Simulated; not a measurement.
The coordinates of a crystal:

```yaml
crystal:
  lattice:
    - [6.20249, 0.00000, 0.00000]
    - [-3.10125, 5.37152, 0.00000]
    - [0.00000, 0.00000, 7.59647]
  atoms:
    - { symbol: Co, position: [0.00000, 0.00000, 0.12590] }
    - { symbol: Co, position: [0.72306, 0.95966, 0.62401] }
    - { symbol: Co, position: [0.04034, 0.76340, 0.62401] }
    - { symbol: Co, position: [0.23660, 0.27694, 0.62401] }
    - { symbol: Si, position: [0.00000, 0.00000, 0.83680] }
    - { symbol: Si, position: [0.26363, 0.03715, 0.38919] }
    - { symbol: Si, position: [0.96285, 0.22648, 0.38919] }
    - { symbol: Si, position: [0.77352, 0.73637, 0.38919] }
    - { symbol: Co, position: [0.66667, 0.33333, 0.45923] }
    - { symbol: Co, position: [0.38972, 0.29299, 0.95734] }
    - { symbol: Co, position: [0.70701, 0.09673, 0.95734] }
    - { symbol: Co, position: [0.90327, 0.61028, 0.95734] }
    - { symbol: Si, position: [0.66667, 0.33333, 0.17013] }
    - { symbol: Si, position: [0.93029, 0.37048, 0.72252] }
    - { symbol: Si, position: [0.62952, 0.55981, 0.72252] }
    - { symbol: Si, position: [0.44019, 0.06971, 0.72252] }
    - { symbol: Co, position: [0.33333, 0.66667, 0.79257] }
    - { symbol: Co, position: [0.05639, 0.62632, 0.29067] }
    - { symbol: Co, position: [0.37368, 0.43007, 0.29067] }
    - { symbol: Co, position: [0.56993, 0.94361, 0.29067] }
    - { symbol: Si, position: [0.33333, 0.66667, 0.50347] }
    - { symbol: Si, position: [0.59696, 0.70382, 0.05585] }
    - { symbol: Si, position: [0.29618, 0.89314, 0.05585] }
    - { symbol: Si, position: [0.10686, 0.40304, 0.05585] }
```

### Work out the structure from the coordinates.

Formula: CoSi. The space group is R3 (No. 146); the lattice is rhombohedral (trigonal R). Cell content: 12 Co, 12 Si, that is 12 formula units. Each Co is bonded to seven Si at 2.20 to 2.52 Å. Around each Si lie seven Co at 2.20 to 2.52 Å. Some metal-metal contacts may not be counted. The bonds build a three-dimensional framework.

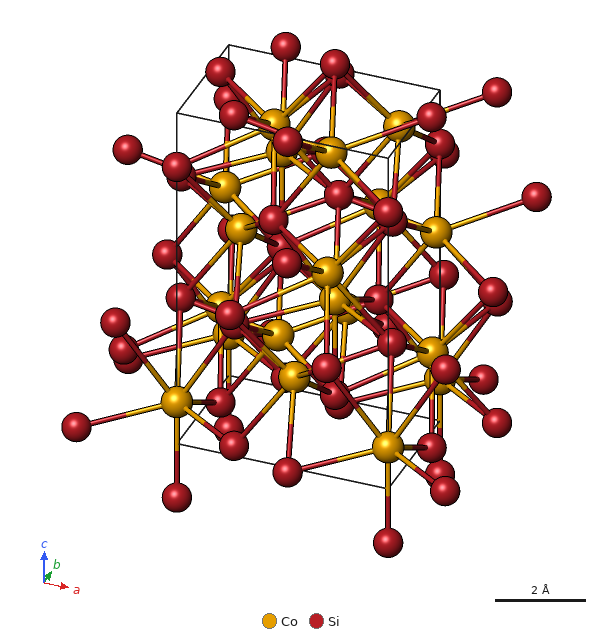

Figure: ball-and-stick view slightly off an axis. The conventional unit cell is drawn as a box. Some neighbours outside the box are added.

The model was built from a structure as deposited in the Crystallography Open Database. The cell was then strained or its atoms displaced on purpose. It was the input of a calculation with the program.

At this level of theory the run's own cell isn't at rest (forces up to 2.3 eV/Å), so its distances can differ from those at equilibrium, the more so the softer the solid.

Run time: the PBEsol single point behind this (8 atoms in its input) took 39 s on 2 threads of Arm Neoverse V2, with a peak memory of 0.72 GiB. Command: `dft run input.yaml --threads 2 --pin off --max-ram 5120MiB --backend cpu --events-out ev --progress --plain --runs-dir out`. The host was shared, and the program was a development build.
